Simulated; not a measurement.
**Geometry relaxation, with input and output: Hf₁₅TaO₃₂ (charge −1) (part 5 of 6)**

Hf₁₅TaO₃₂ (defect cell, 48 atoms in the cell, total charge −1); DFT PBE, scalar-relativistic, plane waves, PAW, no spin polarisation; cutoff 420 eV, 2×2×2 k-mesh, Gaussian smearing of 0.01 eV. The structure derives from a Materials Project entry. It belongs to a series of runs on one base structure; here: Ta on a Hf site (a), charge -1, atoms relaxed at the host's cell.

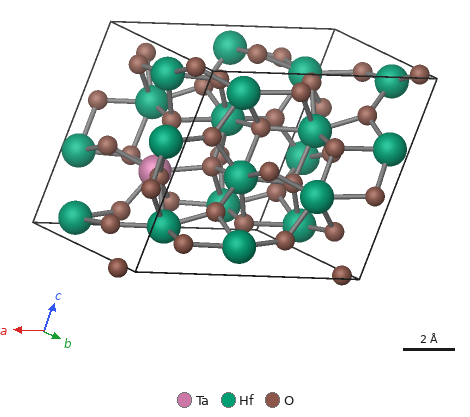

Figure 1. The geometry at step 11 of the log (ball-and-stick view of the cell of the calculation, seen at an oblique angle).

Trajectory as extended XYZ, continued
```
48
Lattice="5.2938 -5.0692 -5.1010 -5.2938 -5.0692 5.1010 -5.2938 5.0692 -5.1010" Properties=species:S:1:pos:R:3:forces:R:3 step=8 energy=-263974.25027 accepted=F
Ta    0.2501   -3.6876   -3.7040   -0.1859   0.3618  -1.6131
Hf   -5.1045    1.3384   -3.8238   -0.0479   0.2461  -0.1705
Hf   -5.1331   -3.7158    1.2095    0.0620   0.2268  -0.4306
Hf   -5.1230   -3.7367   -3.8772    0.0262   0.1342  -0.1658
Hf   -3.0168    1.3596   -6.5411    0.3683  -0.3193   0.2113
Hf    2.4359   -3.7447   -6.3804    0.2126   0.0147   0.3681
Hf   -2.8418   -3.7725   -6.4477   -0.0734   0.2333   0.3314
Hf   -2.8297   -3.7164   -1.3549   -0.3409  -0.2261   0.4308
Hf   -2.4174   -6.3928    1.2150   -0.4505  -0.3238  -0.1939
Hf   -7.7644   -1.3709    1.2043    0.1075   0.1584   0.1282
Hf   -2.4414   -1.3604    1.2308   -0.1611  -0.3444  -0.6569
Hf   -2.4974   -1.3107   -3.9032    0.1656  -0.1248  -0.8289
Hf   -5.4841   -1.3514   -1.3022    0.1150  -0.1896   0.1488
Hf   -0.1823   -6.4205   -1.3269    0.0470  -0.0887  -0.1737
Hf   -0.2113   -1.3585   -6.4293    0.1118  -0.1736   1.0129
Hf   -0.1790   -1.4321   -1.3760   -0.0049   0.3980   0.5848
O     2.0027   -4.6614   -3.2978   -0.1333   0.1482   0.6202
O    -3.3235    0.3584   -3.0880   -0.5359   0.2479   0.2532
O    -3.3559   -4.6891    1.9147    0.1079   0.4587   0.1443
O    -3.3860   -4.7330   -3.1570    0.4289  -0.0476   0.0436
O    -4.5620    0.1827   -5.4760    0.4158   0.2132   0.1962
O    -4.6168    0.2952   -0.4568    0.4276   0.0059  -0.5465
O    -9.8873    0.3127   -0.6039   -0.0757  -0.1579  -0.2079
O    -4.5720   -4.7793   -0.6083    0.2100   0.5800   0.1420
O    -6.7152   -2.7259   -2.6009   -0.0449  -0.1581  -0.1500
O    -6.7403   -2.7270    2.5119    0.0120   0.3975  -0.1624
O    -6.7403    2.3436   -2.5547    0.1154  -0.0408  -0.1968
O    -1.4787   -2.7136   -2.6133    0.4832   0.3953  -0.1254
O    -6.5148   -2.7422   -0.0736    0.1247   0.5394   0.4783
O    -1.1802   -7.7987   -0.0722   -0.2075   0.1911   0.0995
O    -1.1154   -2.7725   -5.0819   -0.7187   0.6139   0.1292
O    -1.2181   -2.7592   -0.0104    0.0373   0.0552  -0.1262
O    -3.8845    2.7518   -5.1370   -0.4020  -0.5342  -0.4232
O     1.4355   -2.4163   -5.0897    0.2534   0.0585  -0.4592
O    -3.8410   -2.3991   -5.1718    0.1228  -0.0276  -0.0670
O    -3.8492   -2.3439   -0.0892    0.0600  -0.2195   0.0434
O     1.3031   -2.1296   -2.7350    0.0141   0.1935   0.4794
O     1.2166   -2.2923   -7.6614    0.1789  -0.6396  -0.3455
O     1.1959   -7.3482   -2.6440    0.0906   0.0038   0.1509
O    -4.0943   -2.3118   -2.6376    0.0701  -0.0967   0.1268
O    -6.0228   -0.3384   -3.1398    0.3331   0.3043   0.5530
O    -0.6848   -5.3424   -3.2314   -0.6005  -0.7533   0.7415
O    -0.6968   -0.3621   -8.2463   -0.2949  -0.0821  -0.2393
O    -0.7218   -0.2886   -3.1858   -0.2819  -0.8314   0.3120
O    -7.2644   -0.3482   -0.6043    0.1671  -0.3666  -0.0747
O    -1.9322   -5.3915   -0.5906    0.1704  -0.0695  -0.5655
O    -1.9407   -0.3200   -5.7512   -0.4787  -0.2301   0.1403
O    -1.9134   -0.3603   -0.6122    0.0001  -0.1343   0.0527
48
Lattice="5.2938 -5.0692 -5.1010 -5.2938 -5.0692 5.1010 -5.2938 5.0692 -5.1010" Properties=species:S:1:pos:R:3:forces:R:3 step=9 energy=-263974.71538
Ta    0.2256   -3.6642   -3.7789   -0.0376  -0.1325   0.0546
Hf   -5.1082    1.3465   -3.8321    0.0010   0.0369   0.0315
Hf   -5.1285   -3.7149    1.2145   -0.0280   0.0076  -0.0260
Hf   -5.1251   -3.7340   -3.8791    0.0060  -0.0069   0.0046
Hf   -2.9803    1.3340   -6.5335   -0.0682  -0.0069   0.0035
Hf    2.4645   -3.7362   -6.3835   -0.0144  -0.0102  -0.0451
Hf   -2.8345   -3.7453   -6.4291    0.0547  -0.0357   0.0022
Hf   -2.8247   -3.7174   -1.3494    0.0312  -0.0261  -0.0188
Hf   -2.4294   -6.3944    1.2206    0.0539   0.0233  -0.0286
Hf   -7.7616   -1.3598    1.2033    0.0152  -0.0329   0.0162
Hf   -2.4592   -1.3762    1.2095    0.0586  -0.0675  -0.0024
Hf   -2.5041   -1.3099   -3.9200   -0.0601   0.0520  -0.0843
Hf   -5.4657   -1.3544   -1.2968   -0.0114  -0.0125  -0.0320
Hf   -0.1778   -6.4077   -1.3415   -0.0446   0.0144  -0.0470
Hf   -0.1920   -1.3615   -6.4026   -0.0343  -0.0196   0.0256
Hf   -0.1750   -1.4218   -1.3537   -0.0086  -0.0319   0.0370
O     1.9513   -4.7045   -3.2266   -0.0391   0.0836  -0.0437
O    -3.3662    0.3400   -3.0478   -0.0095   0.0226   0.0421
O    -3.3262   -4.6509    1.8985    0.0045   0.0495   0.0335
O    -3.3576   -4.7228   -3.1689    0.0187   0.0093   0.0196
O    -4.5270    0.1841   -5.4723    0.0756  -0.0272   0.0256
O    -4.5786    0.3153   -0.4813    0.0562   0.0017  -0.0751
O    -9.8808    0.3105   -0.6196   -0.0189   0.0047  -0.0257
O    -4.5792   -4.7265   -0.6171   -0.0063   0.0171   0.0252
O    -6.7030   -2.7453   -2.6091   -0.0260  -0.0187   0.0047
O    -6.7328   -2.7155    2.5060    0.0122   0.0327   0.0016
O    -6.7202    2.3533   -2.5672    0.0090  -0.0140  -0.0153
O    -1.4413   -2.6941   -2.6352    0.0075   0.0393   0.0463
O    -6.5023   -2.6992   -0.0377    0.0662   0.0479   0.0767
O    -1.2098   -7.7835   -0.0603   -0.0104   0.0097   0.0251
O    -1.2048   -2.7462   -5.0977    0.0163   0.0931   0.0175
O    -1.2284   -2.7729   -0.0368   -0.0313   0.0218  -0.0102
O    -3.9062    2.7052   -5.1678   -0.0068  -0.0232  -0.0404
O     1.4069   -2.3654   -5.1413    0.0613  -0.0384  -0.0184
O    -3.8638   -2.3981   -5.1608    0.0371  -0.0563  -0.0258
O    -3.8504   -2.3512   -0.0699   -0.0005  -0.0166  -0.0080
O     1.3102   -2.1362   -2.7338   -0.0347   0.0116   0.0988
O     1.2257   -2.3283   -7.6899   -0.0051  -0.0412  -0.0233
O     1.2095   -7.3754   -2.6147   -0.0060   0.0582  -0.0248
O    -4.0807   -2.3396   -2.6140   -0.0334  -0.0054   0.0035
O    -6.0190   -0.3236   -3.0921    0.0096   0.0254   0.0400
O    -0.7128   -5.3675   -3.1913   -0.0266   0.0039   0.0394
O    -0.7075   -0.3668   -8.2541   -0.0166   0.0112  -0.0367
O    -0.7249   -0.3231   -3.1717   -0.0104  -0.0319  -0.0271
O    -7.2518   -0.3650   -0.6171   -0.0120   0.0245   0.0009
O    -1.9306   -5.4114   -0.6380   -0.0051  -0.0171  -0.0102
O    -1.9506   -0.3388   -5.7264   -0.0018  -0.0230  -0.0075
O    -1.9099   -0.3627   -0.5944    0.0129  -0.0061   0.0009
48
Lattice="5.2938 -5.0692 -5.1010 -5.2938 -5.0692 5.1010 -5.2938 5.0692 -5.1010" Properties=species:S:1:pos:R:3:forces:R:3 step=10 energy=-263974.72479
Ta    0.2169   -3.6734   -3.7684    0.0263   0.0051  -0.0359
Hf   -5.1079    1.3488   -3.8192   -0.0479   0.0076   0.0371
Hf   -5.1252   -3.7115    1.2195   -0.0155  -0.0021  -0.0327
Hf   -5.1260   -3.7420   -3.8829   -0.0045   0.0549   0.0132
Hf   -3.0106    1.3174   -6.5466   -0.0425   0.1365  -0.1145
Hf    2.4661   -3.7397   -6.3823    0.0176  -0.0092   0.1480
Hf   -2.8268   -3.7560   -6.4331    0.0227   0.0133   0.0106
Hf   -2.8230   -3.7197   -1.3542   -0.0135   0.0190  -0.0208
Hf   -2.4293   -6.3928    1.2236    0.0214  -0.0725  -0.0096
Hf   -7.7648   -1.3707    1.2071    0.0448   0.0150  -0.0016
Hf   -2.4530   -1.3815    1.2077   -0.0076   0.0247  -0.0845
Hf   -2.5236   -1.2925   -3.9451    0.0073  -0.0076   0.0443
Hf   -5.4640   -1.3572   -1.2972    0.0114  -0.0576  -0.0209
Hf   -0.1759   -6.4065   -1.3370   -0.0957   0.0124  -0.0534
Hf   -0.1894   -1.3585   -6.4010    0.0580  -0.0134   0.0649
Hf   -0.1807   -1.4306   -1.3550   -0.0524   0.0783  -0.0530
O     1.9626   -4.6719   -3.2787    0.0079  -0.1042   0.1176
O    -3.3678    0.3454   -3.0358    0.0081   0.0111   0.0255
O    -3.3205   -4.6382    1.8960   -0.0194   0.0033   0.0452
O    -3.3590   -4.7295   -3.1634    0.0256  -0.0110  -0.0188
O    -4.5010    0.1420   -5.4160    0.0785   0.0390  -0.1171
O    -4.5817    0.3158   -0.4918   -0.0457  -0.0196  -0.0338
O    -9.8799    0.3037   -0.6301   -0.0315  -0.0042  -0.0239
O    -4.5779   -4.7272   -0.6116   -0.0328   0.0116   0.0159
O    -6.7153   -2.7496   -2.5970   -0.0227   0.0216   0.0250
O    -6.7295   -2.7138    2.5169    0.0069   0.0080   0.0214
O    -6.7169    2.3519   -2.5652    0.0329  -0.0254   0.0188
O    -1.4581   -2.6807   -2.6363    0.0570  -0.0289   0.0362
O    -6.4821   -2.6785   -0.0139   -0.0137  -0.0191   0.0124
O    -1.2053   -7.7783   -0.0485    0.0297   0.0267  -0.0132
O    -1.1965   -2.7129   -5.0906    0.0340  -0.1163   0.0183
O    -1.2296   -2.7773   -0.0307    0.0101   0.0134  -0.0306
O    -3.9101    2.6939   -5.1700    0.0239  -0.0368  -0.0478
O     1.4156   -2.3791   -5.1366    0.0199   0.0702  -0.0480
O    -3.8566   -2.4195   -5.1705    0.0301  -0.0613  -0.0177
O    -3.8423   -2.3529   -0.0780    0.0287  -0.0083  -0.0093
O     1.3002   -2.1274   -2.7366   -0.0452  -0.0261   0.1431
O     1.2264   -2.3277   -7.6881    0.0187  -0.0149  -0.0243
O     1.2165   -7.3458   -2.6254   -0.0061  -0.0160   0.0295
O    -4.0927   -2.3408   -2.6232   -0.0256  -0.0118  -0.0148
O    -6.0266   -0.3179   -3.0795   -0.0060   0.0140   0.0223
O    -0.7172   -5.3679   -3.1842   -0.0601   0.0218  -0.0110
O    -0.7045   -0.3740   -8.2647   -0.0258  -0.0027   0.0014
O    -0.7323   -0.3228   -3.1892    0.0061   0.0260  -0.0079
O    -7.2533   -0.3631   -0.6075   -0.0058   0.0390   0.0183
O    -1.9275   -5.4102   -0.6335    0.0333  -0.0044  -0.0247
O    -1.9560   -0.3393   -5.7560   -0.0388   0.0468  -0.0137
O    -1.9028   -0.3630   -0.5987   -0.0011  -0.0456   0.0146
48
Lattice="5.2938 -5.0692 -5.1010 -5.2938 -5.0692 5.1010 -5.2938 5.0692 -5.1010" Properties=species:S:1:pos:R:3:forces:R:3 step=11 energy=-263974.73292
Ta    0.2198   -3.6754   -3.7686   -0.0147  -0.0005  -0.0437
Hf   -5.1071    1.3481   -3.8224    0.0081   0.0074   0.0180
Hf   -5.1268   -3.7111    1.2179    0.0117  -0.0053   0.0054
Hf   -5.1265   -3.7399   -3.8828    0.0280  -0.0051  -0.0258
Hf   -3.0064    1.3270   -6.5495   -0.0599  -0.0048  -0.0053
Hf    2.4668   -3.7399   -6.3754   -0.0187   0.0014   0.0020
Hf   -2.8243   -3.7545   -6.4319   -0.0152   0.0132   0.0081
Hf   -2.8231   -3.7201   -1.3566    0.0047  -0.0040  -0.0096
Hf   -2.4292   -6.3934    1.2251   -0.0106   0.0044  -0.0116
Hf   -7.7641   -1.3705    1.2063    0.0056  -0.0028   0.0043
Hf   -2.4521   -1.3848    1.2068   -0.0086   0.0027  -0.0020
Hf   -2.5212   -1.2946   -3.9410    0.0051   0.0297  -0.0407
Hf   -5.4646   -1.3600   -1.2982    0.0163   0.0059   0.0077
Hf   -0.1785   -6.4042   -1.3413   -0.0127   0.0101  -0.0322
Hf   -0.1885   -1.3598   -6.3985   -0.0070   0.0036   0.0312
Hf   -0.1832   -1.4245   -1.3565    0.0034   0.0445  -0.0045
O     1.9579   -4.6858   -3.2651    0.0013  -0.0205   0.0188
O    -3.3668    0.3453   -3.0340    0.0003  -0.0191   0.0017
O    -3.3242   -4.6416    1.9016    0.0126  -0.0145  -0.0029
O    -3.3584   -4.7289   -3.1671   -0.0019   0.0084   0.0030
O    -4.5004    0.1522   -5.4336    0.0084   0.0101  -0.0041
O    -4.5831    0.3140   -0.4920    0.0095  -0.0023  -0.0066
O    -9.8835    0.3090   -0.6326   -0.0276  -0.0229   0.0007
O    -4.5798   -4.7263   -0.6117   -0.0013   0.0016   0.0023
O    -6.7145   -2.7474   -2.5986   -0.0123   0.0165  -0.0014
O    -6.7305   -2.7138    2.5177    0.0100   0.0053   0.0076
O    -6.7133    2.3496   -2.5647    0.0065  -0.0093  -0.0068
O    -1.4531   -2.6830   -2.6347    0.0038  -0.0034   0.0182
O    -6.4862   -2.6831   -0.0168    0.0051   0.0188   0.0057
O    -1.2032   -7.7752   -0.0499   -0.0092  -0.0050   0.0161
O    -1.1940   -2.7219   -5.0895    0.0072  -0.0207   0.0002
O    -1.2279   -2.7765   -0.0348   -0.0019   0.0052   0.0085
O    -3.9091    2.6969   -5.1731   -0.0017  -0.0051   0.0064
O     1.4169   -2.3758   -5.1351    0.0223   0.0326  -0.0194
O    -3.8551   -2.4183   -5.1714    0.0317  -0.0208   0.0277
O    -3.8419   -2.3549   -0.0789    0.0068   0.0013  -0.0082
O     1.2987   -2.1295   -2.7302    0.0304  -0.0123   0.0263
O     1.2277   -2.3296   -7.6878   -0.0022   0.0029  -0.0137
O     1.2148   -7.3507   -2.6240    0.0014  -0.0028  -0.0133
O    -4.0924   -2.3414   -2.6242   -0.0192  -0.0046  -0.0015
O    -6.0263   -0.3167   -3.0792    0.0000  -0.0052  -0.0033
O    -0.7224   -5.3656   -3.1852   -0.0260  -0.0018   0.0083
O    -0.7063   -0.3727   -8.2622   -0.0023   0.0116  -0.0161
O    -0.7323   -0.3213   -3.1892   -0.0044  -0.0127   0.0117
O    -7.2511   -0.3615   -0.6060   -0.0112  -0.0035   0.0013
O    -1.9278   -5.4097   -0.6341    0.0085   0.0043  -0.0001
O    -1.9566   -0.3356   -5.7534    0.0197  -0.0320   0.0263
O    -1.9056   -0.3655   -0.5961   -0.0006  -0.0001   0.0062
48
Lattice="5.2938 -5.0692 -5.1010 -5.2938 -5.0692 5.1010 -5.2938 5.0692 -5.1010" Properties=species:S:1:pos:R:3:forces:R:3 step=12 energy=-263974.73415
Ta    0.2197   -3.6756   -3.7712   -0.0088   0.0106   0.0133
Hf   -5.1063    1.3478   -3.8209   -0.0201   0.0155  -0.0005
Hf   -5.1252   -3.7118    1.2179   -0.0037   0.0054  -0.0247
Hf   -5.1257   -3.7397   -3.8846   -0.0079   0.0015   0.0200
Hf   -3.0114    1.3256   -6.5491   -0.0165   0.0277  -0.0229
Hf    2.4660   -3.7390   -6.3752    0.0120  -0.0042  -0.0064
Hf   -2.8253   -3.7546   -6.4317    0.0235  -0.0049   0.0005
Hf   -2.8219   -3.7198   -1.3581   -0.0014   0.0050  -0.0092
Hf   -2.4288   -6.3932    1.2243    0.0171  -0.0097   0.0173
Hf   -7.7646   -1.3707    1.2069    0.0045  -0.0073  -0.0150
Hf   -2.4523   -1.3857    1.2068    0.0256  -0.0047  -0.0046
Hf   -2.5195   -1.2940   -3.9424   -0.0099   0.0088  -0.0060
Hf   -5.4639   -1.3593   -1.2980   -0.0148  -0.0339  -0.0160
Hf   -0.1792   -6.4032   -1.3442   -0.0264   0.0078  -0.0087
Hf   -0.1883   -1.3596   -6.3970   -0.0077   0.0154  -0.0104
Hf   -0.1834   -1.4216   -1.3568   -0.0079  -0.0028   0.0086
O     1.9541   -4.6913   -3.2613    0.0013   0.0001  -0.0073
O    -3.3668    0.3430   -3.0326   -0.0008   0.0036  -0.0020
O    -3.3229   -4.6433    1.9018   -0.0107   0.0074  -0.0001
O    -3.3584   -4.7281   -3.1680   -0.0037   0.0006   0.0018
O    -4.5007    0.1522   -5.4342    0.0156  -0.0038   0.0039
O    -4.5822    0.3148   -0.4930    0.0049   0.0138   0.0123
O    -9.8868    0.3091   -0.6335    0.0057   0.0036  -0.0029
O    -4.5794   -4.7255   -0.6119   -0.0006  -0.0047   0.0066
O    -6.7170   -2.7465   -2.5978   -0.0023   0.0030  -0.0021
O    -6.7297   -2.7138    2.5185    0.0007   0.0000   0.0056
O    -6.7123    2.3484   -2.5647   -0.0051  -0.0007   0.0035
O    -1.4514   -2.6825   -2.6340   -0.0123   0.0033  -0.0013
O    -6.4850   -2.6812   -0.0156    0.0186   0.0085   0.0182
O    -1.2036   -7.7744   -0.0493    0.0040   0.0033  -0.0063
O    -1.1931   -2.7255   -5.0903    0.0073   0.0042   0.0035
O    -1.2271   -2.7752   -0.0343    0.0032  -0.0008   0.0010
O    -3.9104    2.6966   -5.1722    0.0039  -0.0066  -0.0004
O     1.4185   -2.3709   -5.1371   -0.0067  -0.0078  -0.0004
O    -3.8520   -2.4203   -5.1696    0.0067  -0.0048  -0.0057
O    -3.8404   -2.3549   -0.0804   -0.0022   0.0036   0.0029
O     1.3011   -2.1311   -2.7282   -0.0041  -0.0281   0.0104
O     1.2274   -2.3289   -7.6887    0.0064  -0.0072   0.0006
O     1.2151   -7.3518   -2.6251   -0.0051  -0.0031   0.0029
O    -4.0941   -2.3418   -2.6251   -0.0045  -0.0018   0.0094
O    -6.0259   -0.3175   -3.0793    0.0070   0.0071  -0.0048
O    -0.7268   -5.3638   -3.1852    0.0072  -0.0075   0.0032
O    -0.7069   -0.3716   -8.2632   -0.0026  -0.0062   0.0062
O    -0.7317   -0.3218   -3.1887    0.0046  -0.0042   0.0062
O    -7.2530   -0.3620   -0.6059   -0.0067   0.0080  -0.0035
O    -1.9259   -5.4082   -0.6344    0.0043   0.0019  -0.0053
O    -1.9548   -0.3364   -5.7510    0.0112  -0.0237   0.0146
O    -1.9064   -0.3644   -0.5947   -0.0028   0.0089  -0.0056
48
Lattice="5.2938 -5.0692 -5.1010 -5.2938 -5.0692 5.1010 -5.2938 5.0692 -5.1010" Properties=species:S:1:pos:R:3:forces:R:3 step=13 energy=-263974.73468
Ta    0.2185   -3.6760   -3.7706    0.0010   0.0014  -0.0036
Hf   -5.1070    1.3489   -3.8201   -0.0016  -0.0029  -0.0023
Hf   -5.1244   -3.7118    1.2174    0.0016   0.0030   0.0021
Hf   -5.1260   -3.7401   -3.8842    0.0054   0.0035  -0.0051
Hf   -3.0154    1.3249   -6.5516   -0.0168   0.0000  -0.0035
Hf    2.4662   -3.7388   -6.3747    0.0011   0.0002  -0.0077
Hf   -2.8237   -3.7554   -6.4319    0.0001   0.0075   0.0020
Hf   -2.8221   -3.7196   -1.3594    0.0011  -0.0026  -0.0049
Hf   -2.4284   -6.3939    1.2255    0.0087   0.0067  -0.0007
Hf   -7.7644   -1.3718    1.2062   -0.0032  -0.0026  -0.0025
Hf   -2.4507   -1.3867    1.2061   -0.0042   0.0027   0.0050
Hf   -2.5210   -1.2920   -3.9444   -0.0108   0.0074  -0.0051
Hf   -5.4640   -1.3606   -1.2987    0.0031  -0.0013   0.0003
Hf   -0.1805   -6.4020   -1.3455   -0.0052   0.0057  -0.0004
Hf   -0.1879   -1.3589   -6.3964   -0.0025   0.0055  -0.0086
Hf   -0.1844   -1.4210   -1.3566   -0.0054   0.0113  -0.0027
O     1.9536   -4.6917   -3.2641    0.0050   0.0018  -0.0037
O    -3.3674    0.3436   -3.0315    0.0047  -0.0002   0.0002
O    -3.3229   -4.6432    1.9020   -0.0027  -0.0048  -0.0023
O    -3.3589   -4.7288   -3.1682   -0.0042   0.0015   0.0024
O    -4.4978    0.1495   -5.4310    0.0081  -0.0049   0.0018
O    -4.5827    0.3152   -0.4932   -0.0067   0.0049   0.0075
O    -9.8870    0.3090   -0.6344    0.0030  -0.0030   0.0022
O    -4.5790   -4.7255   -0.6113   -0.0022   0.0004   0.0004
O    -6.7187   -2.7464   -2.5967    0.0041   0.0003   0.0025
O    -6.7291   -2.7138    2.5197   -0.0070  -0.0013   0.0021
O    -6.7116    2.3481   -2.5642   -0.0023   0.0001  -0.0015
O    -1.4533   -2.6810   -2.6340   -0.0053  -0.0026  -0.0025
O    -6.4821   -2.6787   -0.0127    0.0051   0.0019  -0.0010
O    -1.2028   -7.7732   -0.0485    0.0017   0.0019  -0.0007
O    -1.1918   -2.7242   -5.0897    0.0064  -0.0040   0.0037
O    -1.2269   -2.7752   -0.0343    0.0053   0.0025   0.0016
O    -3.9108    2.6951   -5.1726    0.0044   0.0000  -0.0003
O     1.4190   -2.3704   -5.1371   -0.0051  -0.0052   0.0114
O    -3.8501   -2.4228   -5.1699   -0.0019   0.0015   0.0003
O    -3.8392   -2.3545   -0.0814   -0.0008  -0.0007  -0.0007
O     1.3007   -2.1332   -2.7267   -0.0005  -0.0122  -0.0053
O     1.2280   -2.3288   -7.6890    0.0001  -0.0012   0.0039
O     1.2153   -7.3507   -2.6260   -0.0004  -0.0051   0.0025
O    -4.0959   -2.3424   -2.6255   -0.0043  -0.0033   0.0066
O    -6.0258   -0.3170   -3.0791   -0.0024  -0.0009  -0.0037
O    -0.7284   -5.3638   -3.1853    0.0072  -0.0023  -0.0018
O    -0.7070   -0.3719   -8.2634   -0.0014  -0.0042   0.0074
O    -0.7318   -0.3217   -3.1891    0.0065  -0.0015   0.0056
O    -7.2536   -0.3622   -0.6060   -0.0001  -0.0023  -0.0016
O    -1.9253   -5.4071   -0.6342    0.0015   0.0002   0.0002
O    -1.9544   -0.3372   -5.7516    0.0089  -0.0006   0.0005
O    -1.9061   -0.3636   -0.5948    0.0031  -0.0023   0.0002
```

Time and hardware: the PBE relaxation behind this (48 atoms in its input) took 5.8 min on 4 threads of Intel Xeon 6975P-C (Granite Rapids), with a peak memory of 3.8 GiB. The command was `dft run input.yaml --threads 4 --pin off --max-ram 10240MiB --backend cpu --events-out ev --progress --plain --runs-dir out`. The machine was shared, so the time is rough. The program was a development build.
